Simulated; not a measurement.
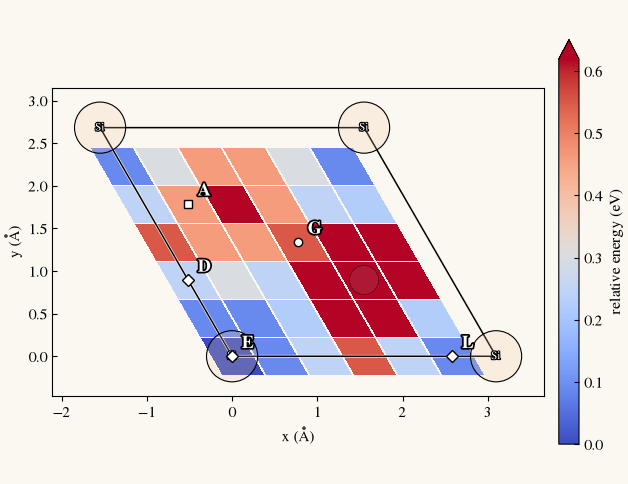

O on a SiC(111) slab cut from the F-43m phase, its upper half relaxed before the scan (6 atoms of substrate and one adsorbate in a 1 × 1 cell). O is moved over the surface cell; relaxed at each place: the height of the adsorbate's atoms; substrate rigid; the origin of the map has the adsorbate above Si6. Places are given modulo a cell vector. The map is drawn in real space over the plane of the surface. The scan uses a 6 × 6 grid; 10 points were computed and 26 follow by symmetry. All energies are given in eV relative to the lowest grid point. Energies and slopes of some neighbouring points disagree (a jump in structure or state, or too coarse a mesh). At some places the adsorbate sinks to or below the level of the top layer. The magnetic moment jumps between some neighbouring points. With one adsorbate in each 1 × 1 cell, its nearest image is 3.1 Å away, so neighbouring adsorbates interact. Computed with DFT PBE, scalar-relativistic, plane waves, PAW. Settings: cutoff 420 eV, k-mesh 9×9×1, gaussian smearing 0.05 eV, spin-polarised.

In the figure: one coloured cell a grid point, labelled circles for the atoms of the top layer and small ones for the second layer, the outline of one cell of the plane, one colour for all values above the top of the scale, lettered points.

**Rank the lettered points by energy, lowest first.**

E (0.00 eV), L (0.09 eV), D (0.25 eV), A (0.46 eV), G (0.55 eV).

PAW datasets: the set soft_1.

Cost: a run of the calculation behind this (7 atoms in its input) took 18 min of wall time on one thread of Arm Neoverse V2. Command: `dft run input.yaml --threads 1 --pin off --max-ram 3072MiB --backend cpu --events-out ev --progress --plain --runs-dir out`. The host was shared with other jobs. The program was a development build.
